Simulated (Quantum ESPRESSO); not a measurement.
# BeTe: 7 runs along one coordinate

System: BeTe (F-43m, 2 atoms in the cell).
Method: Kohn-Sham DFT of a periodic cell, PBEsol, PseudoDojo 0.4.1 SR PBEsol standard, no spin polarisation (Quantum ESPRESSO 7.5).

The 7 runs differ only in the geometry, by an even scaling of the cell at fixed fractional positions. The structure derives from an entry of the Crystallography Open Database.

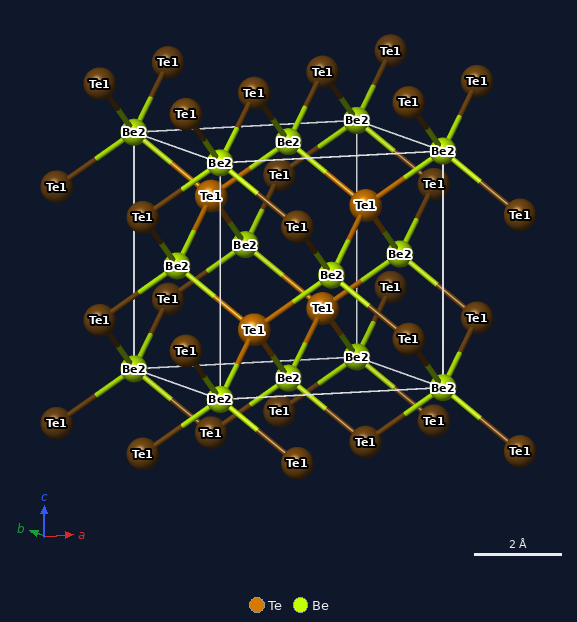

Figure 1. The structure of run 4 (ball-and-stick view of the cell 4 times as large as that of the calculation, set on its symmetry axes, seen slightly off an axis; neighbours outside the cell are drawn fainter; atoms are numbered from 1 in the order of the input).

### Input of run 4
```
&CONTROL
  calculation = 'scf'
  prefix = 'pwscf'
  outdir = './tmp'
  pseudo_dir = './pseudo'
  tprnfor = .true.
  tstress = .true.
  disk_io = 'nowf'
/
&SYSTEM
  ibrav = 0
  nat = 2
  ntyp = 2
  ecutwfc = 88
  nbnd = 16
  occupations = 'smearing'
  smearing = 'fd'
  degauss = 0.00367493
/
&ELECTRONS
  conv_thr = 4d-10
  electron_maxstep = 120
  mixing_beta = 0.5
/
ATOMIC_SPECIES
Te   127.6000 Te.upf
Be     9.0122 Be.upf
CELL_PARAMETERS angstrom
   0.0000000000    2.7700000000    2.7700000000
   2.7700000000    0.0000000000    2.7700000000
   2.7700000000    2.7700000000    0.0000000000
ATOMIC_POSITIONS crystal
Te     0.7500000000    0.7500000000    0.7500000000
Be     0.0000000000    0.0000000000    0.0000000000
K_POINTS automatic
8 8 8 0 0 0
```

Command:
```bash
OMP_NUM_THREADS=1 pw.x -in pw.in > pw.out
```

Run 5 differs from it as follows:
```diff
-   0.0000000000    2.7700000000    2.7700000000
-   2.7700000000    0.0000000000    2.7700000000
-   2.7700000000    2.7700000000    0.0000000000
+   0.0000000000    2.7883449055    2.7883449055
+   2.7883449055    0.0000000000    2.7883449055
+   2.7883449055    2.7883449055    0.0000000000
```

### Results, with one run withheld

```csv
run,volume per atom (Å³),"free energy per atom, from the lowest run given (meV)",pressure (GPa),gap on the mesh (eV)
1,19.979,43.57,7.28,1.58
2,20.404,26.62,5.49,1.64
3,20.829,14.20,3.87,1.70
4,21.254,5.86,2.40,1.75
5,21.679,?,?,?
6,22.104,0.00,−0.14,1.85
7,22.529,1.82,−1.24,1.90
```

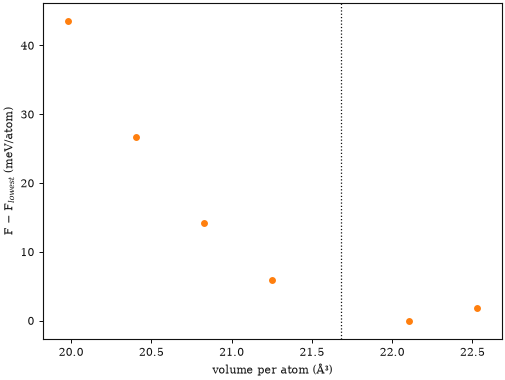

Figure 2. Free energy per atom of the runs given; the dotted line marks run 5.

Fit the runs given and predict run 5.

A cubic polynomial in V^(−2/3) (the Birch–Murnaghan form), fitted to the 6 runs given, misses them by under 0.01 meV per atom. With x = V^(−2/3) − 0.13075 Å⁻², it reads F = 7.5212 + 4181 x + 5.795e+05 x² − 41500 x³ (meV per atom). At run 5 it gives 1.24 meV per atom, and the run itself gives 1.25. The slope of the fit gives a pressure −dF/dV of 1.08 GPa there, and the run prints 1.07 GPa. The fit has its minimum at 22.058 Å³ per atom, where V d²F/dV² gives 60.5 GPa: the bulk modulus at this level, since symmetry fixes the shape and the positions. The gap on the mesh goes, without turning, from 1.58 eV in run 1 to 1.90 eV in run 7; run 5 has 1.80 eV. These are gaps of this functional on this mesh, which can miss the band edges; they aren't the measured gap.

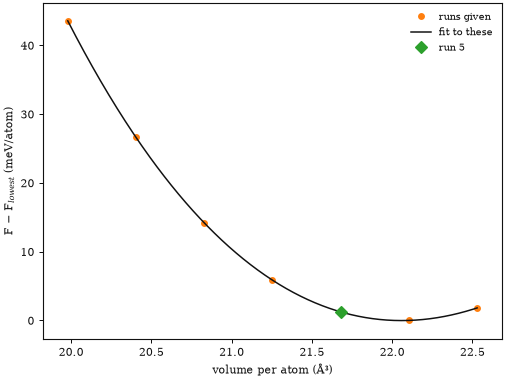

Figure 3. The fit and the withheld run.

### Some lines of the output (run 5)
```
[...]
     unit-cell volume          =     292.5944 (a.u.)^3
     number of k points=    29  Fermi-Dirac smearing, width (Ry)=  0.0037
     total energy              =    -237.17449705 Ry
     total energy              =    -237.17649343 Ry
     total energy              =    -237.17666931 Ry
     total energy              =    -237.17668750 Ry
     total energy              =    -237.17668824 Ry
     total energy              =    -237.17668827 Ry
     total energy              =    -237.17668828 Ry
     the Fermi energy is     8.9506 ev
!    total energy              =    -237.17668828 Ry
     The total energy is F=E-TS. E is the sum of the following terms:
     Computing stress (Cartesian axis) and pressure
          total   stress  (Ry/bohr**3)                   (kbar)     P=       10.71
```

Timing: 7 timed runs behind this (PBEsol single point; inputs of 2 atoms) took 18 to 19 s of wall time each (median 18 s), on one thread of Intel Xeon Platinum 8488C (Sapphire Rapids). The hosts were shared with other jobs, which can slow a run.
